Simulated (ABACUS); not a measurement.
# Electronic-structure run, with input and output: MoSe₂ (part 2 of 2)

Continued. System: MoSe₂ (P6₃/mmc, 6 atoms in the cell). Method: Kohn-Sham DFT of a periodic cell, LDA, PseudoDojo NC SR 0.4.1 LDA stringent, no spin polarisation (ABACUS 3.10.1); cutoff 1428.6 eV, fermi-dirac of 0.05 eV. The structure derives from an entry of the Crystallography Open Database. It belongs to a series of runs on one base structure; here: bands on the converged density.

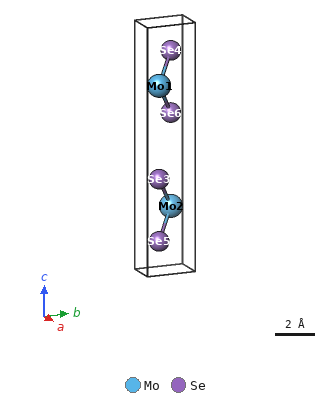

The structure as given in the input (ball-and-stick view of the cell of the calculation, seen slightly off an axis; atoms are numbered from 1 in the order of the input). An atom can appear more than once, as a periodic image.

### Output, continued
```
      50        7.86730      0.0350877
      51        9.87750      0.0350877
      52        10.2107      0.0350877
      53        10.2326      0.0350877
      54        10.5561      0.0350877
      55        10.5740      0.0350877
      56        11.1379      0.0350877
      57        11.3648      0.0350877
      58        11.4091      0.0350877
      59        11.6265      0.0350877
      60        12.3045      0.0350877
      61        12.7032      0.0350877
      62        13.2266      0.0350873
      63        15.5633    1.63824e-17
      64        15.5926    9.11221e-18
      65        15.7418    4.60917e-19
      66        15.8752    3.20293e-20
      67        15.9120    1.53301e-20
      68        15.9396    8.82823e-21
      69        16.0308    1.42593e-21
      70        16.1141    2.69198e-22
      71        19.0172    1.63676e-47
      72        19.4016    7.49662e-51
      73        21.4662    8.75475e-69
      74        21.7524    2.86308e-71
      75        22.2022    3.54692e-75
      76        23.1015    5.47890e-83
      77        23.2010    7.47676e-84
      78        23.6776    5.42614e-88
      79        23.9751        0.00000
      80        24.4523        0.00000
      81        24.5182        0.00000

 3/15 kpoint (Cartesian) = 0.050689 0.029266 0.0000 (14791 pws)
       1       -193.828      0.0350877
       2       -193.828      0.0350877
       3       -193.828      0.0350877
       4       -193.828      0.0350877
       5       -133.898      0.0350877
       6       -133.898      0.0350877
       7       -133.898      0.0350877
       8       -133.898      0.0350877
       9       -133.898      0.0350877
      10       -133.898      0.0350877
      11       -133.898      0.0350877
      12       -133.898      0.0350877
      13       -133.845      0.0350877
      14       -133.845      0.0350877
      15       -133.845      0.0350877
      16       -133.845      0.0350877
      17       -47.7518      0.0350877
      18       -47.7518      0.0350877
      19       -34.6361      0.0350877
      20       -34.6360      0.0350877
      21       -34.6360      0.0350877
      22       -34.6359      0.0350877
      23       -34.6352      0.0350877
      24       -34.6352      0.0350877
      25       -34.6347      0.0350877
      26       -34.6347      0.0350877
      27       -34.5926      0.0350877
      28       -34.5924      0.0350877
      29       -34.5924      0.0350877
      30       -34.5922      0.0350877
      31       -34.5916      0.0350877
      32       -34.5914      0.0350877
      33       -34.5911      0.0350877
      34       -34.5909      0.0350877
      35       -34.5745      0.0350877
      36       -34.5743      0.0350877
      37       -34.5712      0.0350877
      38       -34.5710      0.0350877
      39       -21.9779      0.0350877
      40       -21.9779      0.0350877
      41       -21.8776      0.0350877
      42       -21.8776      0.0350877
      43       -21.8219      0.0350877
      44       -21.8219      0.0350877
      45       -1.33731      0.0350877
      46       -1.11097      0.0350877
      47      -0.405394      0.0350877
      48     -0.0710866      0.0350877
      49        7.15092      0.0350877
      50        8.15887      0.0350877
      51        9.49675      0.0350877
      52        9.60759      0.0350877
      53        9.67064      0.0350877
      54        10.4153      0.0350877
      55        10.8315      0.0350877
      56        10.8647      0.0350877
      57        10.9784      0.0350877
      58        11.0334      0.0350877
      59        11.5890      0.0350877
      60        12.2717      0.0350877
      61        12.5730      0.0350877
      62        12.7120      0.0350877
      63        14.9514    3.38579e-12
      64        15.2155    1.71802e-14
      65        15.5275    3.35453e-17
      66        15.5644    1.60177e-17
      67        15.5871    1.01730e-17
      68        15.7582    3.32038e-19
      69        16.2642    1.33746e-23
      70        16.4379    4.14453e-25
      71        19.9526    1.22756e-55
      72        20.4562    5.19262e-60
      73        21.7530    2.82814e-71
      74        22.2653    1.00339e-75
      75        22.4398    3.06367e-77
      76        22.7219    1.08477e-79
      77        22.9746    6.92911e-82
      78        23.0489    1.56807e-82
      79        23.9541        0.00000
      80        24.3956        0.00000
      81        24.6022        0.00000

 4/15 kpoint (Cartesian) = 0.076034 0.043898 0.0000 (14802 pws)
       1       -193.828      0.0350877
       2       -193.828      0.0350877
       3       -193.828      0.0350877
       4       -193.828      0.0350877
       5       -133.898      0.0350877
       6       -133.898      0.0350877
       7       -133.898      0.0350877
       8       -133.898      0.0350877
       9       -133.898      0.0350877
      10       -133.898      0.0350877
      11       -133.898      0.0350877
      12       -133.898      0.0350877
      13       -133.845      0.0350877
      14       -133.845      0.0350877
      15       -133.845      0.0350877
      16       -133.845      0.0350877
      17       -47.7456      0.0350877
      18       -47.7456      0.0350877
      19       -34.6361      0.0350877
      20       -34.6361      0.0350877
      21       -34.6358      0.0350877
      22       -34.6357      0.0350877
      23       -34.6341      0.0350877
      24       -34.6340      0.0350877
      25       -34.6336      0.0350877
      26       -34.6336      0.0350877
      27       -34.5928      0.0350877
      28       -34.5926      0.0350877
      29       -34.5924      0.0350877
      30       -34.5922      0.0350877
      31       -34.5922      0.0350877
      32       -34.5920      0.0350877
      33       -34.5912      0.0350877
      34       -34.5910      0.0350877
      35       -34.5739      0.0350877
      36       -34.5738      0.0350877
      37       -34.5706      0.0350877
      38       -34.5704      0.0350877
      39       -21.9617      0.0350877
      40       -21.9617      0.0350877
      41       -21.9486      0.0350877
      42       -21.9486      0.0350877
      43       -21.8380      0.0350877
      44       -21.8380      0.0350877
      45      -0.913224      0.0350877
      46      -0.702623      0.0350877
      47      -0.175757      0.0350877
      48       0.109168      0.0350877
      49        7.50675      0.0350877
      50        8.31335      0.0350877
      51        8.93725      0.0350877
      52        9.00724      0.0350877
      53        9.20683      0.0350877
      54        9.60515      0.0350877
      55        10.5422      0.0350877
      56        10.6073      0.0350877
      57        11.2231      0.0350877
      58        11.2854      0.0350877
      59        11.3068      0.0350877
      60        12.0150      0.0350877
      61        12.0806      0.0350877
      62        12.1322      0.0350877
      63        14.5466    1.11030e-08
      64        15.1320    9.13574e-14
      65        15.2955    3.47046e-15
      66        15.3519    1.12401e-15
      67        15.4230    2.70799e-16
      68        16.0892    4.42652e-22
      69        16.5861    2.14172e-26
      70        16.8606    8.84241e-29
      71        20.2968    1.25732e-58
      72        20.7192    2.69557e-62
      73        21.3859    4.36550e-68
      74        21.5812    8.77499e-70
      75        21.6731    1.39829e-70
      76        22.0376    9.53275e-74
      77        22.8343    1.14563e-80
      78        23.0370    1.98726e-82
      79        24.4536        0.00000
      80        24.5921        0.00000
      81        25.4935        0.00000

 5/15 kpoint (Cartesian) = 0.10138 0.058531 0.0000 (14802 pws)
       1       -193.828      0.0350877
       2       -193.828      0.0350877
       3       -193.828      0.0350877
       4       -193.828      0.0350877
       5       -133.898      0.0350877
       6       -133.898      0.0350877
       7       -133.898      0.0350877
       8       -133.898      0.0350877
       9       -133.898      0.0350877
      10       -133.898      0.0350877
      11       -133.898      0.0350877
      12       -133.898      0.0350877
      13       -133.845      0.0350877
      14       -133.845      0.0350877
      15       -133.845      0.0350877
      16       -133.845      0.0350877
      17       -47.7394      0.0350877
      18       -47.7394      0.0350877
      19       -34.6363      0.0350877
      20       -34.6363      0.0350877
      21       -34.6355      0.0350877
      22       -34.6354      0.0350877
      23       -34.6329      0.0350877
      24       -34.6329      0.0350877
      25       -34.6325      0.0350877
      26       -34.6325      0.0350877
      27       -34.5930      0.0350877
      28       -34.5928      0.0350877
      29       -34.5927      0.0350877
      30       -34.5926      0.0350877
      31       -34.5924      0.0350877
      32       -34.5922      0.0350877
      33       -34.5914      0.0350877
      34       -34.5911      0.0350877
      35       -34.5734      0.0350877
      36       -34.5733      0.0350877
      37       -34.5700      0.0350877
      38       -34.5699      0.0350877
      39       -22.0187      0.0350877
      40       -22.0186      0.0350877
      41       -21.9454      0.0350877
      42       -21.9454      0.0350877
      43       -21.8540      0.0350877
      44       -21.8540      0.0350877
      45      -0.425832      0.0350877
      46      -0.246764      0.0350877
      47      0.0861064      0.0350877
      48       0.303478      0.0350877
      49        7.47546      0.0350877
      50        7.85654      0.0350877
      51        8.47542      0.0350877
      52        8.60289      0.0350877
      53        8.82891      0.0350877
      54        9.23842      0.0350877
      55        10.1732      0.0350877
      56        10.2456      0.0350877
      57        11.0288      0.0350877
      58        11.6210      0.0350877
      59        11.6232      0.0350877
      60        11.7132      0.0350877
      61        11.7351      0.0350877
      62        11.9389      0.0350877
      63        14.6373    1.80804e-09
      64        14.8644    1.92570e-11
      65        15.0285    7.23613e-13
      66        15.3883    5.42752e-16
      67        15.6526    2.74824e-18
      68        16.6998    2.20321e-27
      69        16.8039    2.74601e-28
      70        17.1751    1.63947e-31
      71        19.5815    2.05407e-52
      72        20.1872    1.12562e-57
      73        20.5372    1.02762e-60
      74        20.6330    1.51259e-61
      75        20.7373    1.87729e-62
      76        21.9700    3.68669e-73
      77        22.6033    1.16420e-78
      78        23.1493    2.10379e-83
      79        24.0833        0.00000
      80        24.4518        0.00000
      81        25.0170        0.00000

 6/15 kpoint (Cartesian) = 0.12672 0.073164 0.0000 (14812 pws)
       1       -193.828      0.0350877
       2       -193.828      0.0350877
       3       -193.828      0.0350877
       4       -193.828      0.0350877
       5       -133.898      0.0350877
       6       -133.898      0.0350877
       7       -133.898      0.0350877
       8       -133.898      0.0350877
       9       -133.898      0.0350877
      10       -133.898      0.0350877
      11       -133.898      0.0350877
      12       -133.898      0.0350877
      13       -133.845      0.0350877
      14       -133.845      0.0350877
      15       -133.845      0.0350877
      16       -133.845      0.0350877
      17       -47.7349      0.0350877
      18       -47.7349      0.0350877
      19       -34.6364      0.0350877
      20       -34.6364      0.0350877
      21       -34.6353      0.0350877
      22       -34.6352      0.0350877
      23       -34.6321      0.0350877
      24       -34.6320      0.0350877
      25       -34.6317      0.0350877
      26       -34.6317      0.0350877
      27       -34.5932      0.0350877
      28       -34.5931      0.0350877
      29       -34.5930      0.0350877
      30       -34.5929      0.0350877
      31       -34.5924      0.0350877
      32       -34.5922      0.0350877
      33       -34.5914      0.0350877
      34       -34.5912      0.0350877
      35       -34.5730      0.0350877
      36       -34.5729      0.0350877
      37       -34.5695      0.0350877
      38       -34.5694      0.0350877
      39       -22.0694      0.0350877
      40       -22.0694      0.0350877
      41       -21.9334      0.0350877
      42       -21.9334      0.0350877
      43       -21.8657      0.0350877
      44       -21.8657      0.0350877
      45    -0.00463781      0.0350877
      46       0.124457      0.0350877
      47       0.311127      0.0350877
      48       0.449986      0.0350877
      49        7.06746      0.0350877
      50        7.34793      0.0350877
      51        8.04679      0.0350877
      52        8.25687      0.0350877
      53        8.57273      0.0350877
      54        9.22514      0.0350877
      55        9.93288      0.0350877
      56        10.0094      0.0350877
      57        10.9212      0.0350877
      58        11.3049      0.0350877
      59        11.8510      0.0350877
      60        11.9069      0.0350877
      61        12.0795      0.0350877
      62        12.0890      0.0350877
      63        14.7640    1.43521e-10
      64        14.8494    2.59894e-11
      65        14.9327    4.91808e-12
      66        15.3820    6.15004e-16
      67        15.9693    4.87631e-21
      68        16.9134    3.07285e-29
      69        17.1333    3.78360e-31
      70        17.3526    4.70223e-33
      71        18.4863    6.69240e-43
      72        19.1605    9.32691e-49
      73        19.9901    5.80126e-56
      74        20.5158    1.57431e-60
      75        20.5465    8.52184e-61
      76        21.7539    2.77789e-71
      77        21.8598    3.33602e-72
      78        22.5867    1.61988e-78
      79        23.6416    1.11524e-87
      80        23.8957        0.00000
      81        24.9988        0.00000

[... levels at 9 further k points ...]

 --------------------------------------------
 !FINAL_ETOT_IS -41000.52697070732 eV
 --------------------------------------------

 Output bands in file: OUT.MoSe2/BANDS_1.dat
```

### Standard output
```
ABACUS v3.10.1

               Atomic-orbital Based Ab-initio Computation at UStc
Local thread limit: 96

 dft_functional readin is: pz
 dft_functional in pseudopot file is: SLAPWNOGXNOGC
 Please make sure this is what you need
 dft_functional readin is: pz
 dft_functional in pseudopot file is: SLAPWNOGXNOGC
 Please make sure this is what you need

%%%%%%%%%%%%%%%%%%%%%%%%%%%%%%%%%%%%%%%%%%%%%%%%%%%%%%%%%%%%%%%%%%%%%%%%%%%%%%%%%%%%%%%%%%%%%%%%%%%%%%%%%
 Warning: the number of valence electrons in pseudopotential > 6 for Mo: [Kr] 4d5 5s1
 Warning: the number of valence electrons in pseudopotential > 6 for Se: [Ar] 3d10 4s2 4p4
 Pseudopotentials with additional electrons can yield (more) accurate outcomes, but may be less efficient.
 If you're confident that your chosen pseudopotential is appropriate, you can safely ignore this warning.
%%%%%%%%%%%%%%%%%%%%%%%%%%%%%%%%%%%%%%%%%%%%%%%%%%%%%%%%%%%%%%%%%%%%%%%%%%%%%%%%%%%%%%%%%%%%%%%%%%%%%%%%%

 UNIFORM GRID DIM        : 45 * 45 * 160
 UNIFORM GRID DIM(BIG)   : 45 * 45 * 160
 ---------------------------------------------------------
 ---------------------------------------------------------
 SPIN    KPOINTS         PROCESSORS  THREADS
 1       57              4           4
 ---------------------------------------------------------
 Use plane wave basis
 ---------------------------------------------------------
 ELEMENT NATOM       XC
 Mo      2
 Se      4
 ---------------------------------------------------------
 Initial plane wave basis and FFT box
 ---------------------------------------------------------
 -------------------------------------------
 NONSELF-CONSISTENT :
 -------------------------------------------
 START CHARGE      : file
 ITER       ETOT/eV          EDIFF/eV         DRHO
 DA1     -4.10005270e+04   0.00000000e+00   0.0000e+00
```

The run was set up as follows.

### Input
```
INPUT_PARAMETERS
suffix              MoSe2
calculation         nscf
basis_type          pw
pseudo_dir          ./
symmetry            -1
dft_functional      pz
ecutwfc             105.0
pseudo_rcut         7
nspin               1
nbands              81
ks_solver           dav
smearing_method     fd
smearing_sigma      0.00367493
scf_thr             1e-08
scf_nmax            100
mixing_type         broyden
mixing_beta         0.7
init_chg            file
pw_diag_thr         1e-07
out_band            1
kpar                4
```

### File STRU
```
ATOMIC_SPECIES
Mo 95.9500 Mo.upf
Se 78.9710 Se.upf

LATTICE_CONSTANT
1.8897261246

LATTICE_VECTORS
3.2880000000 0.0000000000 0.0000000000
-1.6440000000 2.8474915276 0.0000000000
0.0000000000 0.0000000000 12.9000000000

ATOMIC_POSITIONS
Direct

Mo
0.0
2
0.6666666667 0.3333333333 0.7500000000 1 1 1
0.3333333333 0.6666666667 0.2500000000 1 1 1

Se
0.0
4
0.6666666667 0.3333333333 0.3750000000 1 1 1
0.3333333333 0.6666666667 0.8750000000 1 1 1
0.6666666667 0.3333333333 0.1250000000 1 1 1
0.3333333333 0.6666666667 0.6250000000 1 1 1
```

### File KPT
```
K_POINTS
12
Line
0.00000000 0.00000000 0.00000000 6 // G
0.50000000 0.00000000 0.00000000 6 // M
0.33333333 0.33333333 0.00000000 6 // K
0.00000000 0.00000000 0.00000000 6 // G
0.00000000 0.00000000 0.50000000 6 // A
0.50000000 0.00000000 0.50000000 6 // L
0.33333333 0.33333333 0.50000000 6 // H
0.00000000 0.00000000 0.50000000 1 // A
0.50000000 0.00000000 0.50000000 6 // L
0.50000000 0.00000000 0.00000000 1 // M
0.33333333 0.33333333 0.00000000 6 // K
0.33333333 0.33333333 0.50000000 1 // H
```

Run as:
```bash
OMP_NUM_THREADS=1 mpirun -np 4 abacus > log
```

### Summary

```tsv
quantity	value
outcome	converged
space group (tolerance 0.01 Å)	P6₃/mmc (194)
electrons treated	124
gap on the band path	0.83 eV
hardware	4 threads of Intel Xeon @ 2.50GHz (Skylake/Cascade Lake), 32 GiB of memory available, shared host
```
